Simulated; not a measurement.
Run report: LiPH2O2, geometry relaxation (part 2 of 2)

LiPH2O2 (C2/m, 12 atoms in the cell); DFT with PBE, PAW plane waves, no spin polarisation; cutoff 420 eV, 4×4×3 k-mesh, Fermi–Dirac smearing. The structure derives from an entry of the Crystallography Open Database.

Geometry of the input (Å; fractional positions):
```
0.0000  5.3487  0.0000
4.7113  -2.6744  0.0000
2.0648  0.0000  -6.2582
Li 0.2503  0.0000  0.0000
Li 0.7497  0.0000  0.0000
P  0.8083  0.6166  0.7319
P  0.1917  0.3834  0.2681
H  0.6630  0.6920  0.5810
H  0.9710  0.3080  0.4190
H  0.3370  0.3080  0.4190
H  0.0290  0.6920  0.5810
O  0.9156  0.8312  0.8565
O  0.0844  0.1688  0.1435
O  0.6438  0.2876  0.8444
O  0.3562  0.7124  0.1556
```

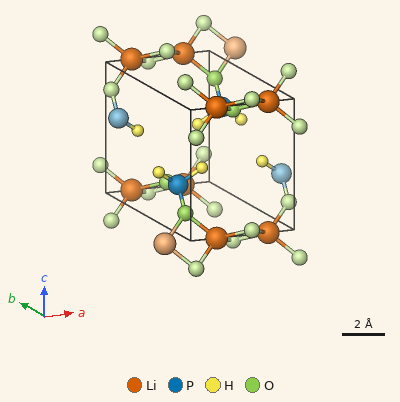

**Figure 1.** The geometry at step 3 of the log (ball-and-stick view of the cell of the calculation, seen at an oblique angle; neighbours outside the cell are drawn fainter).

```
SCF converged after 4 iterations
Free energy (F): -4260.733624 eV
Harris-Foulkes:  -4260.733624 eV  (|F-HF|=4.76e-9)
Internal energy: -4260.733624 eV  (E = F + TS)
E sigma→0 (E₀):  -4260.733624 eV
Fermi energy:    2.222333 eV
--- Per-component energies (eV) ---
  E_band       = -427.252370
  E_kinetic    = 960.752670
  E_local      = -3180.530427  (includes V_loc(G=0)·N_el)
  E_nonlocal   = 196.066733
  E_hartree    = 1181.174834
  E_xc         = -480.251104
  E_vxc        = -577.816471  (∫ρ·V_xc dr)
  E_paw        = -1816.842071  (= ΣΔE_a)
  E_vpaw       = -188.077702  (= ΣTr[D̂ρ^β])
  E_aug_tail   = 0.004811  (compensation charges beyond the density's cutoff)
  E_ewald      = -1121.109071
  E_smearing   = -0.000000  (= −TS)
  E_closure    = -0.000000  (closes the sum)
  Σ components = -4260.733624   (vs F -4260.733624, Δ=0.00e0)
--- Forces (eV/Å), atoms counted from 1 ---
  atom   1  Li     0.00000000    -0.00377006     0.00000000
  atom   2  Li    -0.00000000     0.00377006    -0.00000000
  atom   3  P     -0.00005315    -0.00000000    -0.00259332
  atom   4  P      0.00005315     0.00000000     0.00259332
  atom   5  H     -0.00013844     0.00062282    -0.00059951
  atom   6  H      0.00013844     0.00062282     0.00059951
  atom   7  H      0.00013844    -0.00062282     0.00059951
  atom   8  H     -0.00013844    -0.00062282    -0.00059951
  atom   9  O      0.00294066     0.00000000     0.00040830
  atom  10  O     -0.00294066    -0.00000000    -0.00040830
  atom  11  O     -0.00011735     0.00000000     0.00233840
  atom  12  O      0.00011735    -0.00000000    -0.00233840
  max |Σ_I F_I| component: 3.25e-19 eV/Å
--- Stress (GPa, compression-positive) ---
        0.674430      -0.000000      -0.227003
       -0.000000       0.716658      -0.000000
       -0.226987      -0.000000       0.691510
  P = ⅓ Tr σ = 0.6942 GPa (6.942 kbar)
--- Band table (eV; the first three rows and the last of 17) ---
  k-point 0: bands = ["-42.3212", "-42.2878", "-19.0297", "-18.8919", "-17.5961", "-17.5548", "-8.9220", "-8.2907", "-5.1162", "-5.0864", "-4.8160", "-4.6879", "-4.2089", "-3.8289", "-2.0392", "-1.9913", "-1.7150", "-1.5294", "-1.1171", "-1.0189", "-0.8859", "-0.4844", "5.0766", "5.0927", "6.2927", "6.5253", "7.5593", "8.2106", "8.4877", "8.8537", "9.5226", "10.8125", "11.1273", "11.2693"]
  k-point 1: bands = ["-42.3212", "-42.2878", "-19.0152", "-18.9070", "-17.5929", "-17.5581", "-8.8098", "-8.4504", "-4.9987", "-4.8936", "-4.7943", "-4.7893", "-4.3737", "-3.8659", "-2.0921", "-2.0403", "-1.7059", "-1.4016", "-1.1636", "-0.9220", "-0.8140", "-0.5705", "4.8902", "5.0612", "6.1393", "6.6638", "7.3568", "8.2627", "8.4346", "9.1294", "10.0107", "10.7506", "11.1735", "11.3353"]
  k-point 2: bands = ["-42.3212", "-42.2878", "-18.9945", "-18.9162", "-17.6057", "-17.5621", "-8.7820", "-8.5055", "-5.2249", "-4.9345", "-4.6260", "-4.5614", "-4.1764", "-4.0541", "-2.0691", "-1.9206", "-1.6643", "-1.5636", "-1.1130", "-1.0920", "-1.0350", "-0.4932", "4.9673", "5.5825", "5.9634", "6.4936", "7.8560", "8.1831", "8.5065", "9.0395", "9.9872", "10.5213", "10.8970", "11.2328"]
  k-point 16: bands = ["-42.3048", "-42.3042", "-18.9759", "-18.9311", "-17.6245", "-17.5443", "-8.7239", "-8.5123", "-5.3094", "-4.9940", "-4.7407", "-4.6094", "-4.3272", "-3.8196", "-2.0352", "-1.8669", "-1.7098", "-1.6994", "-1.1284", "-1.0435", "-0.8402", "-0.7351", "6.1759", "6.2869", "6.9612", "7.1581", "7.2859", "8.0085", "8.3236", "8.5793", "9.0419", "9.9153", "10.2480", "10.9471"]
--- Relaxed structure (5 steps of the walk, 5 accepted, 0 SCFs on fresh bases) ---
  F+E_penalty+E_count = -4260.73362429 eV   max|allowed force component| = 3.770e-3 eV/Å
  atoms:
    - { symbol: Li, position: [0.25065884500174535, 3.3478067341552413e-21, 2.5579733262589828e-20] }
    - { symbol: Li, position: [0.7493411549982545, 1.7838977090318595e-20, 6.609503966543712e-20] }
    - { symbol: P, position: [0.8098125085929704, 0.6196250171859408, 0.7261600523154077] }
    - { symbol: P, position: [0.19018749140702942, 0.3803749828140588, 0.2738399476845924] }
    - { symbol: H, position: [0.6350644899404067, 0.6876371829423449, 0.5854480385581448] }
    - { symbol: H, position: [0.9474273069980617, 0.31236281705765484, 0.41455196144185524] }
    - { symbol: H, position: [0.36493551005959335, 0.3123628170576549, 0.4145519614418552] }
    - { symbol: H, position: [0.05257269300193834, 0.6876371829423448, 0.5854480385581448] }
    - { symbol: O, position: [0.9181745182416735, 0.8363490364833468, 0.8554295602020442] }
    - { symbol: O, position: [0.08182548175832666, 0.1636509635166533, 0.14457043979795572] }
    - { symbol: O, position: [0.6426875686100596, 0.28537513722011937, 0.8434091796663734] }
    - { symbol: O, position: [0.3573124313899404, 0.7146248627798807, 0.15659082033362642] }
--- Löwdin populations: 12 sites ---
  site symbol       q [e]
     0     Li      2.2343
     1     Li      2.2343
     2      P      3.3783
     3      P      3.3783
     4      H      1.0788
     5      H      1.0788
     6      H      1.0788
     7      H      1.0788
     8      O      6.9163
     9      O      6.9163
    10      O      6.9138
    11      O      6.9138
  spilling = 0.018167 (of n_electrons = 44.000000)
```

**Trajectory as extended XYZ (Å, eV, eV/Å), 5 frames, from step=1 to step=5**
```
12
Lattice="0.0000 5.3487 0.0000 4.7113 -2.6744 0.0000 2.0648 0.0000 -6.2582" Properties=species:S:1:pos:R:3:forces:R:3 step=1 energy=-4260.25656
Li    0.0000    1.3388    0.0000    0.0000  -0.0010   0.0000
Li    0.0000    4.0099    0.0000    0.0000   0.0010   0.0000
P     4.4164    2.6744   -4.5805   -0.1980   0.0000   0.7449
P     2.3597    0.0000   -1.6777    0.1980   0.0000  -0.7449
H     4.4599    1.6955   -3.6360   -0.0284  -1.6515   0.5346
H     2.3162    4.3699   -2.6222    0.0284  -1.6515  -0.5346
H     2.3162    0.9788   -2.6222    0.0284   1.6515  -0.5346
H     4.4599   -1.6955   -3.6360   -0.0284   1.6515   0.5346
O     5.6845    2.6744   -5.3602    1.4370   0.0000  -1.0781
O     1.0916    0.0000   -0.8981   -1.4370   0.0000   1.0781
O     3.0985    2.6744   -5.2845   -1.1761   0.0000  -0.7692
O     3.6776    0.0000   -0.9738    1.1761   0.0000   0.7692
12
Lattice="0.0000 5.3487 0.0000 4.7113 -2.6744 0.0000 2.0648 0.0000 -6.2582" Properties=species:S:1:pos:R:3:forces:R:3 step=2 energy=-4260.69196
Li    0.0000    1.3383    0.0000    0.0000  -0.0003   0.0000
Li    0.0000    4.0105    0.0000    0.0000   0.0003   0.0000
P     4.4150    2.6744   -4.5596   -0.0581   0.0000   0.4805
P     2.3611    0.0000   -1.6987    0.0581   0.0000  -0.4805
H     4.4491    1.5743   -3.6847   -0.0158  -0.2962   0.2129
H     2.3270    4.2487   -2.5735    0.0158  -0.2962  -0.2129
H     2.3270    1.1000   -2.5735    0.0158   0.2962  -0.2129
H     4.4491   -1.5743   -3.6847   -0.0158   0.2962   0.2129
O     5.6894    2.6744   -5.3566    0.8248   0.0000  -0.5462
O     1.0867    0.0000   -0.9017   -0.8248   0.0000   0.5462
O     3.0953    2.6744   -5.2848   -0.7056   0.0000  -0.3900
O     3.6808    0.0000   -0.9735    0.7056   0.0000   0.3900
12
Lattice="0.0000 5.3487 0.0000 4.7113 -2.6744 0.0000 2.0648 0.0000 -6.2582" Properties=species:S:1:pos:R:3:forces:R:3 step=3 energy=-4260.73220
Li    0.0000    1.3407    0.0000    0.0000  -0.0076   0.0000
Li    0.0000    4.0080    0.0000    0.0000   0.0076   0.0000
P     4.4177    2.6744   -4.5468    0.0014   0.0000   0.1312
P     2.3584    0.0000   -1.7115   -0.0014   0.0000  -0.1312
H     4.4484    1.5582   -3.6676   -0.0039  -0.0181   0.0223
H     2.3277    4.2326   -2.5906    0.0039  -0.0181  -0.0223
H     2.3277    1.1161   -2.5906    0.0039   0.0181  -0.0223
H     4.4484   -1.5582   -3.6676   -0.0039   0.0181   0.0223
O     5.7026    2.6744   -5.3536    0.1710   0.0000  -0.1090
O     1.0735    0.0000   -0.9046   -0.1710   0.0000   0.1090
O     3.0881    2.6744   -5.2791   -0.1536   0.0000  -0.0803
O     3.6880    0.0000   -0.9792    0.1536   0.0000   0.0803
12
Lattice="0.0000 5.3487 0.0000 4.7113 -2.6744 0.0000 2.0648 0.0000 -6.2582" Properties=species:S:1:pos:R:3:forces:R:3 step=4 energy=-4260.73361
Li    0.0000    1.3410    0.0000    0.0000  -0.0060   0.0000
Li    0.0000    4.0078    0.0000    0.0000   0.0060   0.0000
P     4.4185    2.6744   -4.5443    0.0016   0.0000   0.0125
P     2.3576    0.0000   -1.7139   -0.0016   0.0000  -0.0125
H     4.4485    1.5579   -3.6633   -0.0008   0.0021  -0.0039
H     2.3276    4.2323   -2.5949    0.0008   0.0021   0.0039
H     2.3276    1.1164   -2.5949    0.0008  -0.0021   0.0039
H     4.4485   -1.5579   -3.6633   -0.0008  -0.0021  -0.0039
O     5.7062    2.6744   -5.3533    0.0132   0.0000  -0.0063
O     1.0699    0.0000   -0.9049   -0.0132   0.0000   0.0063
O     3.0860    2.6744   -5.2781   -0.0092   0.0000  -0.0021
O     3.6901    0.0000   -0.9802    0.0092   0.0000   0.0021
12
Lattice="0.0000 5.3487 0.0000 4.7113 -2.6744 0.0000 2.0648 0.0000 -6.2582" Properties=species:S:1:pos:R:3:forces:R:3 step=5 energy=-4260.73362
Li    0.0000    1.3407    0.0000    0.0000  -0.0038   0.0000
Li    0.0000    4.0080    0.0000    0.0000   0.0038   0.0000
P     4.4186    2.6744   -4.5445   -0.0001   0.0000  -0.0026
P     2.3575    0.0000   -1.7138    0.0001   0.0000   0.0026
H     4.4485    1.5578   -3.6639   -0.0001   0.0006  -0.0006
H     2.3276    4.2322   -2.5944    0.0001   0.0006   0.0006
H     2.3276    1.1166   -2.5944    0.0001  -0.0006   0.0006
H     4.4485   -1.5578   -3.6639   -0.0001  -0.0006  -0.0006
O     5.7066    2.6744   -5.3535    0.0029   0.0000   0.0004
O     1.0695    0.0000   -0.9048   -0.0029   0.0000  -0.0004
O     3.0859    2.6744   -5.2783   -0.0001   0.0000   0.0023
O     3.6902    0.0000   -0.9800    0.0001   0.0000  -0.0023
```

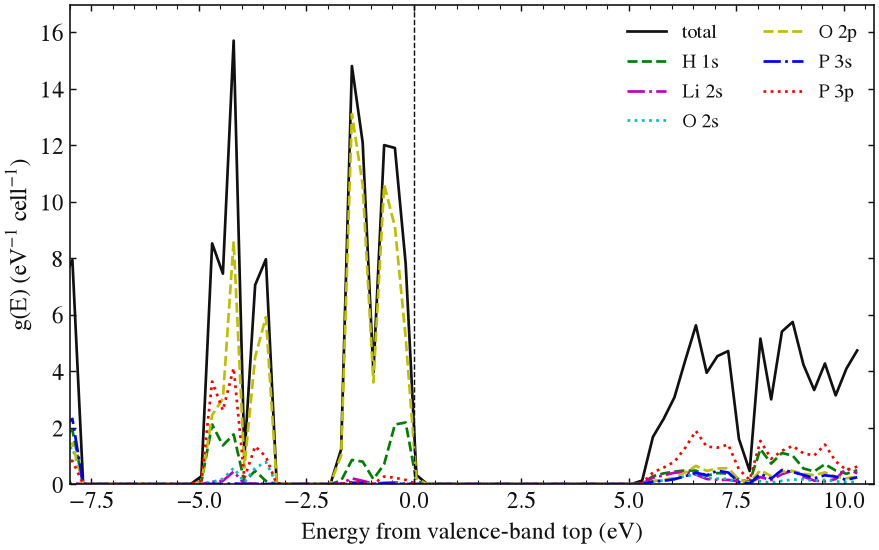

**Figure 2.** Density of states (projected on Löwdin-orthogonalised atomic shells), with energies from the valence-band top. There is a gap of 5.29 eV on the k-point mesh.

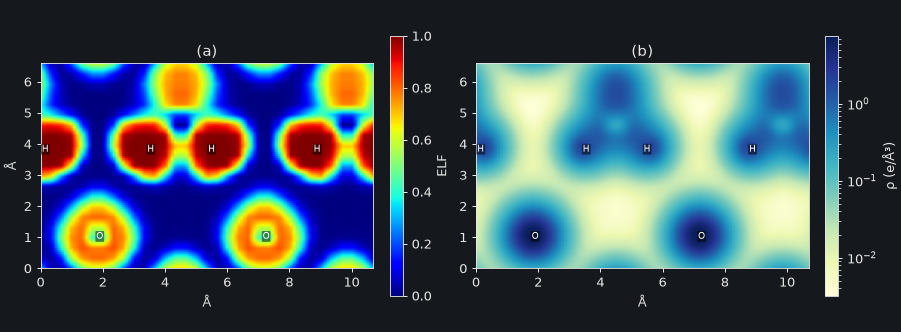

**Figure 3.** (a) electron localisation function; (b) valence pseudo-density on the plane of lattice vectors 1 and 3 of the input at fractional height 0.688 along vector 2, 2 × 1 cells, interpolated from points about 0.3 Å apart. The plane passes within 0.2 Å of H and O sites. The density in this plane falls to 0.0035 e/Å³ at its lowest. The fields are smooth PAW fields, not the true ones close to the nuclei.

**Key numbers**

| quantity | value |
| --- | --- |
| outcome | converged |
| space group (tolerance 0.01 Å) | C2/m (12) |
| electrons treated | 44 |
| free energy | −4260.7336 eV |
| Fermi energy | 2.222 eV |
| gap on the k-point mesh | 5.29 eV |
| pressure | 0.69 GPa |
| final volume | 157.71 Å³ |
| largest force (length of the vector) at the end | 0.004 eV/Å |
| final cell | a = 5.349 Å, b = 5.417 Å, c = 6.590 Å, α = 74.19°, β = 90.00°, γ = 119.58° |
| wall time | 9.8 s (CPU time 18 s) |
| peak memory | 0.52 GiB |

**Remarks**

The program warns: the SCF threshold is looser than advised for the printed stress.

Hardware: 2 threads of Intel Xeon 6975P-C (Granite Rapids). The host was shared, and the program was a development build.
